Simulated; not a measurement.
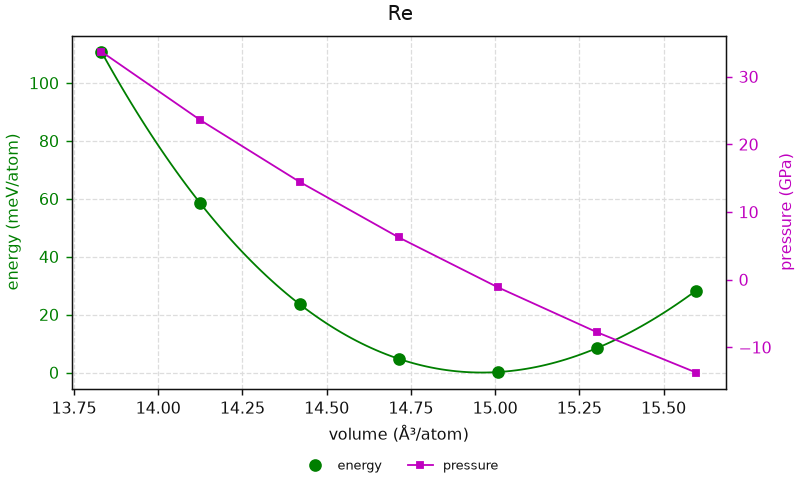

The picture above shows the energy and pressure against volume for Re, space group P6_3/mmc (No. 194).

Cell as given: a = 2.761 Å, b = 2.761 Å, c = 4.458 Å, α = 90.00°, β = 90.00°, γ = 120.00°; 2 atoms.

Calculation: plane-wave DFT, no spin polarisation; energies at scaled volumes of the given cell, shape and fractions fixed, counted from the fit's minimum, third-order Birch-Murnaghan fit. Level: PBE.

- k mesh: 11×11×6
- occupations: Fermi–Dirac
- smearing width: 0.05 eV
- potentials: built-in PAW earlier set
- wave cutoff: 560 eV
- density cutoff: 2240 eV

Question: How stiff is the solid, and where is its volume at rest?

Answer: A third-order Birch–Murnaghan fit gives V0 = 14.96 Å³/atom, B0 = 362 GPa and B′ = 4.4.

Question: Read off the course of the pressure.

Answer: It falls from 33.71 GPa at volume 13.83 Å³/atom to −13.74 GPa at 15.60 Å³/atom, and changes sign near 14.96 Å³/atom.

Limits of the calculation: the atomic fractions, and in a volume scan the shape, are frozen while scaling, which makes layered, chain and framework solids too stiff.

Timing: the PBE equation of state behind this (2 atoms in its input) took 10 s (wall time) on 2 threads of Intel Xeon 6975P-C (Granite Rapids). The host was shared, so the time is rough. The program was a development build.
